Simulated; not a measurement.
## PtTe2: single-point calculation

The run: single-point calculation of PtTe2 (3 atoms in the cell). Method and program: DFT PBE, spin-orbit coupling, plane waves, PAW.

The structure derives from an entry of the Crystallography Open Database. The run did not end well. It belongs to a series of runs on one base structure; here: states of the whole zone by energy, transport at constant relaxation time. Figures and captions count atoms from 1; the log counts them from 0 in places.

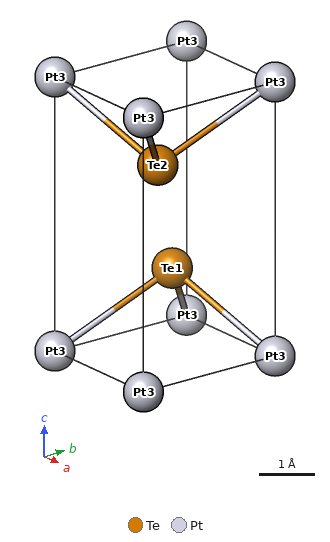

**Figure 1.** The structure as given in the input (ball-and-stick view of the cell of the calculation, seen slightly off an axis; atoms are numbered from 1 in the order of the input). Near neighbours in the crystal (not all of them lie inside the picture): Te has 3 Pt at 2.71 Å; Pt has 6 Te at 2.71 Å.

Input file
```yaml
crystal:
  lattice:
    - [4.0540838131, 0.0, 0.0]
    - [-2.0270419065, 3.5109395713, 0.0]
    - [0.0, 0.0, 5.1196309014]
  atoms:
    - { symbol: Te, position: [0.3333333333, 0.6666666667, 0.265448472] }
    - { symbol: Te, position: [0.6666666667, 0.3333333333, 0.734551528] }
    - { symbol: Pt, position: [0.0, 0.0, 0.0] }
basis:
  ecutwfc: 420
  ecutrho_ratio: 4
kpoints:
  mp_grid: { grid: [8, 8, 6] }
hamiltonian:
  xc: pbe
scf:
  occupations: { method: gaussian, width: 0.05 }
output:
  forces: true
  stress: true
  eigenvalues: true
  populations: true
  states_by_energy: { minimum_broadening: 0.05 }
magnetization:
  noncollinear: true
  spin_orbit: true
```

Run on 4 threads of Intel Xeon @ 2.50GHz (Skylake/Cascade Lake), 64 GiB of memory available, shared host.

Launch command:
```bash
dft run input.yaml --threads 4 --pin off --max-ram 9216MiB --backend cpu --events-out ev --progress --plain --runs-dir out
```

The program's output
```
Engine: dft, x86_64-unknown-linux-gnu
Pseudopotentials: kind: paw_fr
Pseudopotential: Te, paw_fr, valence charge 16, recommended cutoff 420 eV (normal), Te.paw#standard-fr
Pseudopotential: Pt, paw_fr, valence charge 18, recommended cutoff 420 eV (normal), Pt.paw#standard-fr
Functional definition: PBE
  parameter kappa = 0.804
  parameter beta = 0.06672455060314922
  exchange = pbe_x(kappa = kappa, mu = beta*pi^2/3)
  correlation = pbe_c(beta = beta)
non-collinear run that drives no moment, with spin-orbit: no starting moment large enough to seed its density (crystal.atoms[].spin), no starting occupations that ask for one, no magnetisation constraint and no magnetic field, so the semilocal B_xc is pinned to zero
Crystal: 3 atoms, lattice volume = 72.871 Å³
Basis set: ecut = 420 eV, 1409 PW (Γ), exchange–correlation on 60×60×72 points (8 copies of the dense FFT grid, shifted against one another)
Bands: 60, of which v1, the nominal top of the filled ones, is band 50 counted from 1 (49 counted from 0)
Symmetry: 12 space group operations + 12 with time reversal
Magnetic group: BNS 164.86 (UNI 1316), of the structure as read, at distance tolerance 4.2e-5 Å
k-points: 50 of 384
Projection manifold: j_resolved (fully-relativistic pseudo-atomic orbitals)
Non-local potential: Te, projectors of the file, l = 0: 2, l = 1: 4, l = 2: 4, l = 3: 4
Non-local potential: Pt, projectors of the file, l = 0: 3, l = 1: 4, l = 2: 4, l = 3: 2
PAW form: soft (Blöchl's): semilocal exchange-correlation on the pseudo side does not see the compensation charge
PAW one-centre angular grid: Te, 590 points (default); XC on 64 Gauss nodes
PAW one-centre angular grid: Pt, 590 points (default); XC on 64 Gauss nodes
Initial density: superposition of atomic densities (chi_scale 0.1, normalization cell, long waves kept (reshape's long-wave potential 0.00 eV rms))
Initial wavefunctions: pseudopotential atomic-orbital guess
Functional: x = pbe(κ = 0.804, μ = 0.2195149727645171), c = pbe(β = 0.06672455060314922)
SCF iter   1: F=—  HF=-26524.992730 eV  |F-HF|=—  |Δ(HF+E_count)|=         —  Δρ=7.74e-2  dr2=5.75e0  dr2_m=0.00e0 (ungated)  ethr=3.10e-3  |M|=0.00e0 ∫|m|=0.00e0 μB  |m|>n=0.0e0 m-floor=0.0e0 τ_xc=0.0e0  β_m=0.30  ⟨swp⟩=8.5  Hψ=7385  notcnv=0  defer=20
preconditioner: auto → Resta (q_TF=auto, 2.562 Å⁻¹)  ε∞=6.4  [insulator: Δε(μ)=0.125 eV  Ē_g=8.770 eV  σ=0.050 eV  W_gap=0.50  n_scr=22 (ndim 8)  ℏωp=20.4 eV  f_vac=0.003  D(μ)=0.36/eV (n_scr^D=0)  ε∞_Penn≈6.4]
spin=Noncollinear: Resta preconditioning applied to the charge; magnetization (m_x, m_y, m_z) channels mix plain (no charge-response kernel on spin).
SCF iter   2: F=—  HF=-26524.097871 eV  |F-HF|=—  |Δ(HF+E_count)|=   8.95e-1  Δρ=2.95e-2  dr2=4.43e-1  dr2_m=0.00e0 (ungated)  ethr=3.10e-3  |M|=0.00e0 ∫|m|=0.00e0 μB  |m|>n=0.0e0 m-floor=0.0e0 τ_xc=0.0e0  β_m=0.35  ⟨swp⟩=2.9  Hψ=2339  notcnv=0  defer=240
preconditioner: auto → Kerker (q_TF=auto, 2.562 Å⁻¹)  [metal: Δε(μ)=0.022 eV  Ē_g=8.921 eV  σ=0.050 eV  W_gap=0.25  n_scr=22 (ndim 8)  ℏωp=20.4 eV  f_vac=0.004  D(μ)=1.48/eV (n_scr^D=8)]
spin=Noncollinear: Kerker preconditioning applied to the charge; magnetization (m_x, m_y, m_z) channels mix plain (no charge-response kernel on spin).
SCF iter   3: F=—  HF=-26524.047010 eV  |F-HF|=—  |Δ(HF+E_count)|=   5.09e-2  Δρ=1.40e-2  dr2=8.34e-2  dr2_m=0.00e0 (ungated)  ethr=8.86e-4  |M|=0.00e0 ∫|m|=0.00e0 μB  |m|>n=0.0e0 m-floor=0.0e0 τ_xc=0.0e0  β_m=0.68  ⟨swp⟩=2.0  Hψ=1879  notcnv=0  defer=240
SCF iter   4: F=—  HF=-26524.048675 eV  |F-HF|=—  |Δ(HF+E_count)|=   1.66e-3  Δρ=2.37e-3  dr2=5.98e-3  dr2_m=0.00e0 (ungated)  ethr=1.67e-4  |M|=0.00e0 ∫|m|=0.00e0 μB  |m|>n=0.0e0 m-floor=0.0e0 τ_xc=0.0e0  β_m=0.74  ⟨swp⟩=2.1  Hψ=1640  notcnv=0  defer=238
SCF iter   5: F=—  HF=-26524.048386 eV  |F-HF|=—  |Δ(HF+E_count)|=   2.88e-4  Δρ=7.15e-4  dr2=5.43e-4  dr2_m=0.00e0 (ungated)  ethr=1.20e-5  |M|=0.00e0 ∫|m|=0.00e0 μB  |m|>n=0.0e0 m-floor=0.0e0 τ_xc=0.0e0  β_m=0.87  ⟨swp⟩=2.1  Hψ=1828  notcnv=0  defer=238
SCF iter   6: F=—  HF=-26524.048532 eV  |F-HF|=—  |Δ(HF+E_count)|=   1.45e-4  Δρ=2.16e-4  dr2=4.60e-5  dr2_m=0.00e0 (ungated)  ethr=1.09e-6  |M|=0.00e0 ∫|m|=0.00e0 μB  |m|>n=0.0e0 m-floor=0.0e0 τ_xc=0.0e0  β_m=0.94  ⟨swp⟩=2.0  Hψ=1879  notcnv=0  defer=238
SCF iter   7: F=—  HF=-26524.048551 eV  |F-HF|=—  |Δ(HF+E_count)|=   1.88e-5  Δρ=7.64e-5  dr2=7.15e-6  dr2_m=0.00e0 (ungated)  ethr=9.21e-8  |M|=0.00e0 ∫|m|=0.00e0 μB  |m|>n=0.0e0 m-floor=0.0e0 τ_xc=0.0e0  β_m=0.97  ⟨swp⟩=2.0  Hψ=1995  notcnv=0  defer=238
SCF iter   8: F=—  HF=-26524.048552 eV  |F-HF|=—  |Δ(HF+E_count)|=   1.53e-6  Δρ=1.40e-5  dr2=1.74e-7  dr2_m=0.00e0 (ungated)  ethr=1.43e-8  |M|=0.00e0 ∫|m|=0.00e0 μB  |m|>n=0.0e0 m-floor=0.0e0 τ_xc=0.0e0  β_m=0.98  ⟨swp⟩=3.0  Hψ=2457  notcnv=0  defer=238
SCF iter   9: F=-26524.048552 eV  HF=-26524.048552 eV  |F-HF|=4.61e-9  |Δ(HF+E_count)|=   5.12e-8  Δρ=5.52e-6  dr2=3.13e-8  dr2_m=0.00e0 (ungated)  ethr=2.00e-10  |M|=0.00e0 ∫|m|=0.00e0 μB  |m|>n=0.0e0 m-floor=0.0e0 τ_xc=0.0e0  ⟨swp⟩=11.2  Hψ=6658  notcnv=0
SCF 1 converged in 9 iterations: F = -26524.048552 eV  dr2 = 3.13e-8
  greatest PAW one-centre occupation: 1.000 electrons in one spin orbital (limit 2), on the Pt atom at site 2 (counted from 0), in its partial waves of l = 0
```

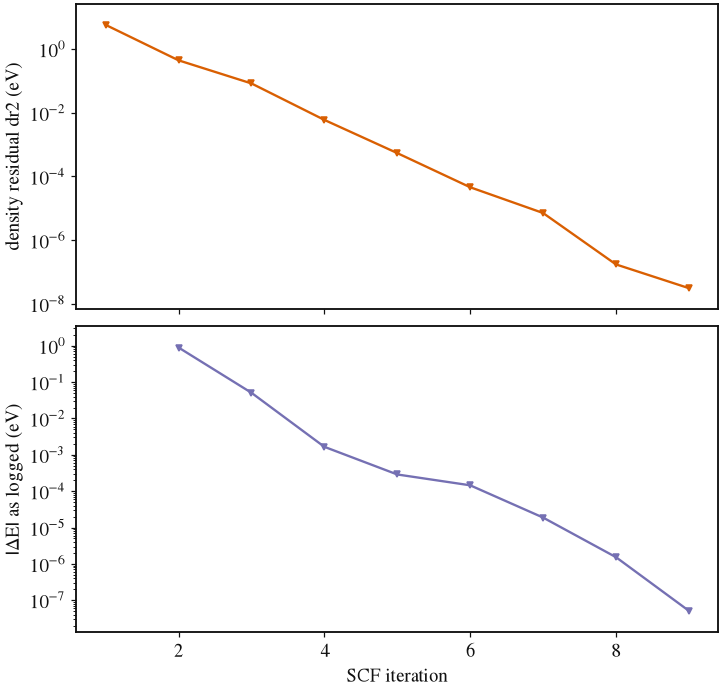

**Figure 2.** Convergence of the self-consistent field: density residual dr2 and size of the energy change against the SCF iteration. The run ended after 9 iterations.

```
NSCF: frozen V_eff on 8 k-points
```

What the run reported

- outcome: stopped at the time limit
- space group (tolerance 0.01 Å): P-3m1 (164)
- wall time: 10 min (CPU time 39 min)
- peak memory: 1.7 GiB

The run was cut off by its time limit, so the output is incomplete.
